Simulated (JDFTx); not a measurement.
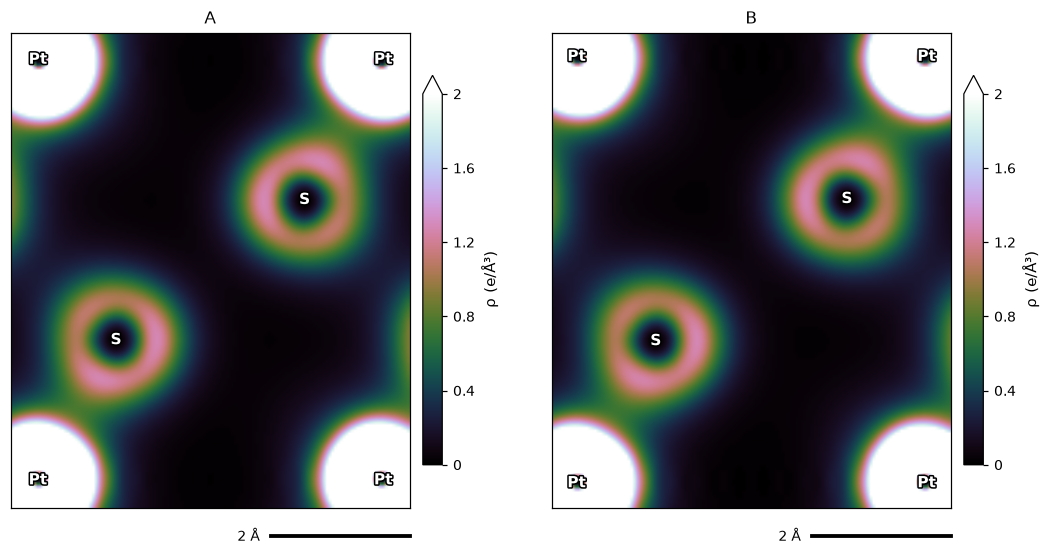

PtS$_{2}$. The valence pseudo-density of two cells that differ in size, on the (110) plane of each (indices in the axes of the calculation cell), at one length scale and on one colour scale: B has 18.3 Å³ an atom and A 17.5.

Space group P-3m1.

Computed with JDFTx, Kohn-Sham DFT of a periodic cell, PBEsol, PseudoDojo-SR-PBEsol-0.4.1-standard.

The density is the valence pseudo-density of a pseudopotential calculation; it isn't the true density close to the nuclei.

What changes from the larger cell to the smaller?

Answer. From the larger cell to the smaller, the shortest Pt–S contact goes from 2.34 to 2.31 Å, and the density at its midpoint from 0.73 to 0.77 e/Å³; the pressure goes from 6 to 14 GPa.

Of two timed runs behind this (PBEsol equation of state; inputs of 3 atoms), the shorter took 2.6 min of wall time and the longer 2.7 min, on one thread of Intel Xeon 6975P-C (Granite Rapids). The hosts were shared with other jobs.
